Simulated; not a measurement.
Consider Ta.

The calculation's input:

```
crystal:
  lattice:
    - [0.0, 2.16275, 2.11]
    - [2.16275, 0.0, 2.11]
    - [2.16275, 2.16275, 0.0]
  atoms:
    - { symbol: Ta, position: [0.0, 0.0, 0.0] }
basis:
  ecutwfc: 500
kpoints:
  mp_grid: { grid: [20, 20, 20] }
hamiltonian:
  xc: r2scan
scf:
  occupations: { method: gaussian, width: 0.15 }
output:
  forces: true
  stress: true
  eigenvalues: true
  write_density: true
  write_potential: true
  elf: true
  volumetric_format: npy
```

Command:

```sh
dft run input.yaml --threads 1 --pin off --max-ram 2560MiB --backend cpu --events-out ev --progress --plain --runs-dir out
```

Below, planes, directions and counts refer to the conventional cell (a = 3.06 Å, b = 3.06 Å, c = 4.22 Å, α = 90.00°, β = 90.00°, γ = 90.00°).

Space group I4/mmm; changed on purpose from its base cell (strain +0.0250 x Voigt [1, 1, 0, 0, 0, 0], atoms carried along); computed pressure about −10 GPa in this cell; computed without spin polarisation.

Theory: DFT r2SCAN, scalar-relativistic, plane waves, PAW.

What can the converged valence pseudo-density and electron localisation function tell about the bonding?

Ta–Ta (3.02 Å): ρ at the midpoint is about 0.25 e/Å³; the ELF is about 0.35 at the midpoint.

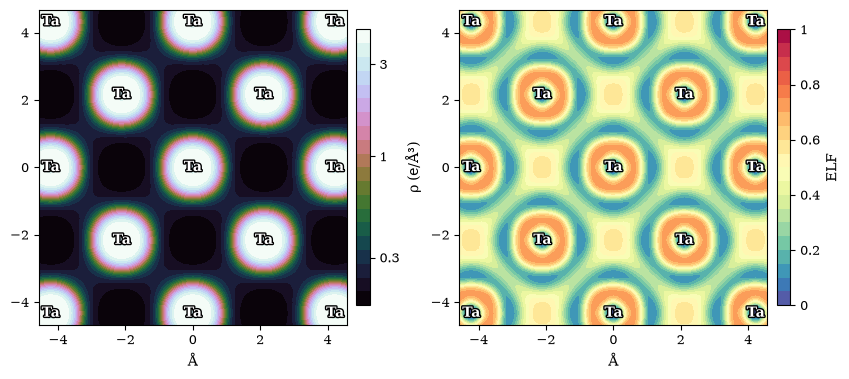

Computed valence pseudo-density and electron localisation function on the (110) plane of the conventional cell, in this order. 

The r2SCAN single point behind this took 55 s (wall time) on one thread of Intel Xeon at 2.5 GHz (Skylake/Cascade Lake), with a peak memory of 0.51 GiB. The host was shared, and the program was a development build.
